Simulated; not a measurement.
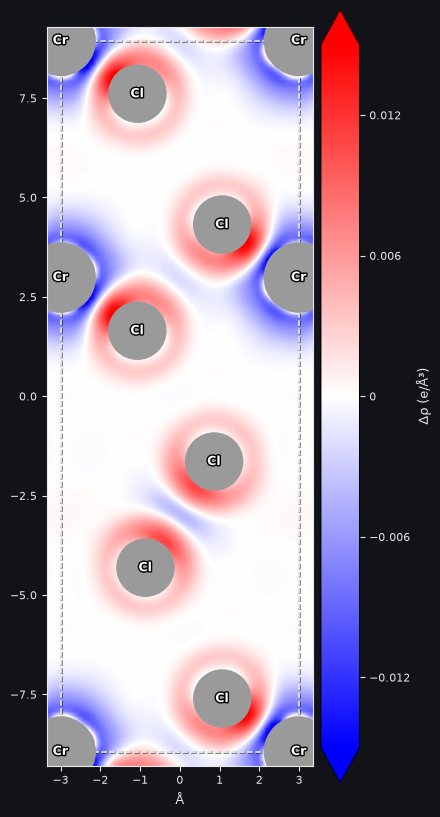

CrCl3: difference of two self-consistent densities at the same geometry, ρ(r2SCAN) − ρ(PBE), on the (100) plane of the conventional cell. Grey discs cover the cores, where the PAW densities can't be compared. Cores are masked to 0.9 Å (Cr) and 0.7 Å (Cl).

Space group R-3; spin-polarised. The cell comes from a database of computed structures, not from a measurement.

Both runs: unnamed code, scalar-relativistic, plane waves and PAW, same cutoff, k-points and PAW files (made with PBE).

### What differs between the two levels of theory?

Against PBE, and outside the masked cores, the largest gain lies at the edge of the masked core of Cl, and the largest loss lies at the edge of the masked core of Cr.
- Bader charges are Cr +1.52 and Cl −0.51 e with PBE and Cr +1.64 and Cl −0.55 e with r2SCAN.
- At this volume the pressure is 1 GPa with PBE and 0 GPa with r2SCAN.
- The gap on the mesh is 1.71 eV with PBE and 2.46 eV with r2SCAN.
- The integrated |spin density| goes from 6.5 to 6.6 μB in the cell of the calculation.

Of two timed runs behind this (inputs of 8 atoms), the shorter took 2.2 min of wall time and the longer 3.7 min, on 2 threads of Arm Neoverse N1. The hosts were shared, so the times are rough. The program was a development build.
